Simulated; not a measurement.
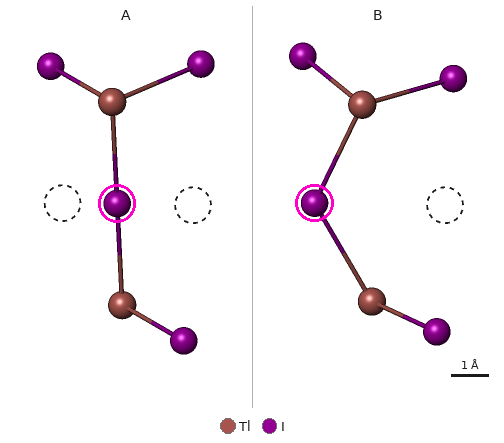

A vacancy jump of iodine in TlI (Pm-3m phase), in a cell of charge +1 (on a uniform background) with 23 atoms, whose images lie 10.3 Å apart. One frame is the relaxed vacancy; in the other the neighbouring I atom (ringed) was set half-way along its jump of 4.20 Å and all atoms were relaxed in the symmetry of that start. Dashed circles mark empty sites. A ball-and-stick model of the slice 3.8 Å thick through the jump, out to 4.9 Å from its middle, seen across the jump.

All numbers below come from DFT PBE+D3(BJ), scalar-relativistic, plane waves, PAW. Set-up: plane-wave cutoff 420 eV; k-point mesh 4 × 4 × 2; occupations gaussian; smearing width 0.05 eV; no spin polarisation; atoms relaxed in a fixed cell; force threshold 0.02 eV/Å.

> What does the half-way point cost?

Frame A is the half-way start after relaxation. It lies 0.23 eV above the relaxed vacancy. The atom stays half-way, on the straight line. The symmetry of the start was kept and can hold it there, so for a path with one hump at the middle this is the barrier or an upper bound to it. There it has 4 Tl as nearest neighbours, the closest at 3.23 Å. The gap on the mesh is 1.80 eV with the relaxed vacancy and 1.69 eV half-way.

Limits of the set-up: the cell is charged, on a uniform background, and energies carry no finite-size correction.

Of two of the runs behind this (PBE+D3(BJ) relaxation; inputs of 23 atoms), the shorter needed 6.3 min of wall time and the longer 8.4 min, on 4 threads of Arm Neoverse V1. Launch command: `dft run input.yaml --threads 4 --pin off --max-ram 9216MiB --backend cpu --events-out ev --progress --plain --runs-dir out`. The hosts were shared, and the program was a development build.
